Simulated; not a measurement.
System: Sn7CO16 (cell charge +1, with a compensating background) (cell with a defect).

Input file:

```
crystal:
  lattice:
    - [4.827190347, -4.827190347, 0.0]
    - [-4.827190347, -4.827190347, 0.0]
    - [0.0, 4.827190347, -6.4763044993]
  atoms:
    - { symbol: C, position: [0.6394335356, 0.0559467915, 0.1080412245], spin: 0.143 }
    - { symbol: Sn, position: [0.3554238375, 0.8663951951, 0.7305266449] }
    - { symbol: Sn, position: [0.1193873225, 0.6201370406, 0.2379663006] }
    - { symbol: Sn, position: [0.8695664693, 0.3670345417, 0.7317021001] }
    - { symbol: Sn, position: [0.2742497364, 0.260936431, 0.5196167793] }
    - { symbol: Sn, position: [-0.000265651, 1.0010524452, -0.0002108744] }
    - { symbol: Sn, position: [0.7500220086, 0.7569467872, 0.5114883914] }
    - { symbol: Sn, position: [0.5166815423, 0.5109263117, 0.0195566373] }
    - { symbol: O, position: [0.2814046891, 0.1310490248, 0.2553163812], spin: 0.143 }
    - { symbol: O, position: [0.0794376127, 0.8827493171, 0.7629237305] }
    - { symbol: O, position: [0.8235192047, 0.6294147814, 0.2564117687] }
    - { symbol: O, position: [0.5780594571, 0.3869004332, 0.7714936881] }
    - { symbol: O, position: [0.8414611868, 0.1171368991, 0.2230106194], spin: 0.143 }
    - { symbol: O, position: [0.6719822613, 0.8823549863, 0.7623998622] }
    - { symbol: O, position: [0.4288448349, 0.6248519193, 0.2474991018] }
    - { symbol: O, position: [0.2017203752, 0.3844383013, 0.7668015071] }
    - { symbol: O, position: [0.7504035964, 0.4696624585, 0.5194267598], spin: 0.143 }
    - { symbol: O, position: [0.525413487, 0.1751166355, 0.0246488213], spin: 0.143 }
    - { symbol: O, position: [0.2379807439, 0.9442416465, 0.4947398202] }
    - { symbol: O, position: [-0.0070995924, 0.6934069095, -0.0037014045] }
    - { symbol: O, position: [0.7480943781, 0.0517431349, 0.5145317411], spin: 0.143 }
    - { symbol: O, position: [0.5276138831, 0.8518855061, 0.0280498282], spin: 0.143 }
    - { symbol: O, position: [0.2379569802, 0.5527623005, 0.4947563382] }
    - { symbol: O, position: [-0.0072069481, 0.3052035819, -0.0036683336] }
  host:
    lattice:
      - [4.827190347, 0.0, 0.0]
      - [0.0, 4.827190347, 0.0]
      - [0.0, 0.0, 3.2381522497]
    atoms:
      - { symbol: Sn, position: [0.5, 0.5, 0.5] }
      - { symbol: Sn, position: [0.0, 0.0, 0.0] }
      - { symbol: O, position: [0.1934234766, 0.8065765234, 0.5] }
      - { symbol: O, position: [0.8065765234, 0.1934234766, 0.5] }
      - { symbol: O, position: [0.3065765234, 0.3065765234, 0.0] }
      - { symbol: O, position: [0.6934234766, 0.6934234766, 0.0] }
total_charge: 1
basis:
  ecutwfc: 420
  xc_grid: 2
kpoints:
  mp_grid: { grid: [3, 3, 3], shift: [0.0, 0.0, 0.0] }
hamiltonian:
  xc: pbe
scf:
  occupations: { method: gaussian, width: 0.01 }
output:
  forces: true
  stress: false
  eigenvalues: true
  populations: true
  charged_corrections:
    defect_position: [0.625, 0.125, 0.25]
    epsilon: [[14.0248, 0.0, 0.0], [0.0, 14.0248, 0.0], [0.0, 0.0, 10.8937]]
  write_density: true
  write_potential: true
  elf: true
  volumetric_format: npy
magnetization:
  spin_polarized: true
relax:
  adjacent_minimum: "off"
  f_tol: 0.025
  max_steps: 45
```

Command:

```sh
dft run input.yaml --threads 4 --pin off --max-ram 10240MiB --backend cpu --events-out ev --progress --plain --runs-dir out
```

The fields are those of the run's last geometry, not of the input's.

Spin-polarised.

Level of theory: DFT PBE, scalar-relativistic, plane waves, PAW.

What will maps of the valence pseudo-density, electron localisation function and spin density show?

C–O (1.33 Å): ρ at the midpoint is about 2.5 e/Å³; the ELF peaks at about 0.85 between the atoms (a shared but strongly polarised pair).
Sn–O (2.13 Å): the density is about 0.56 e/Å³ at the midpoint; the ELF peaks at about 0.85 in the valence shell of O, 0.6 Å from its nucleus, and is about 0.20 at the midpoint: no shared electron pair shows on this line.
The spin density sits on O: +0.6 μB in one cell of 24 atoms, with smaller moments on other sites: O (up to +0.20 μB): a single local moment. The cell of the calculation (24 atoms) carries 1.0 μB of net spin moment.

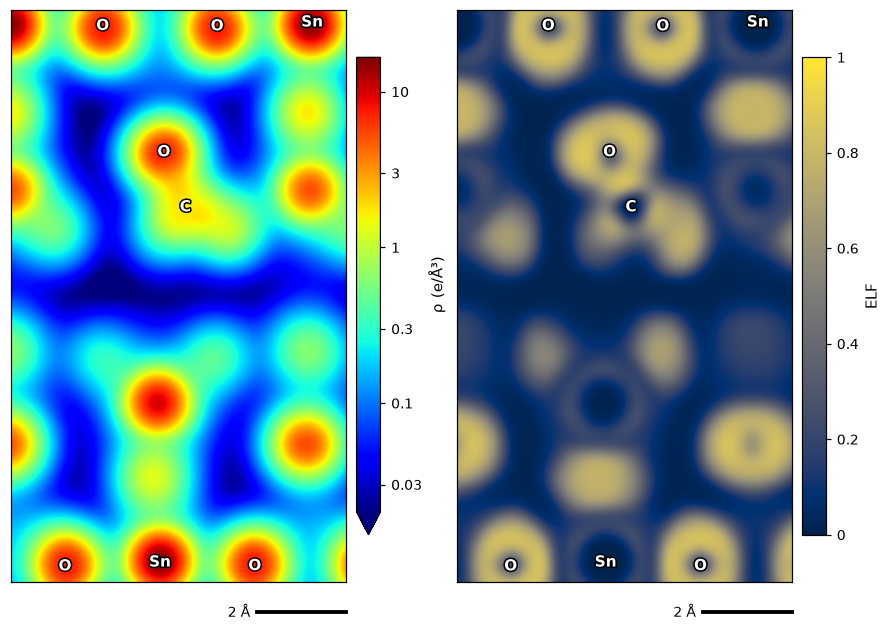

Computed valence pseudo-density and electron localisation function on the (011) plane of the calculation cell, in this order. Atoms just off the plane (Sn, 0.3 Å away and O, 0.3 Å away) can leave unmarked features too.

Core electrons are frozen (PAW), and the valence fields are smoothed inside the atomic spheres.

The PBE relaxation behind this (24 atoms in its input) took 12 min on 4 threads of Intel Xeon 6975P-C (Granite Rapids), with a peak memory of 1.7 GiB. The machine was shared, so the time is rough. The program was a development build.
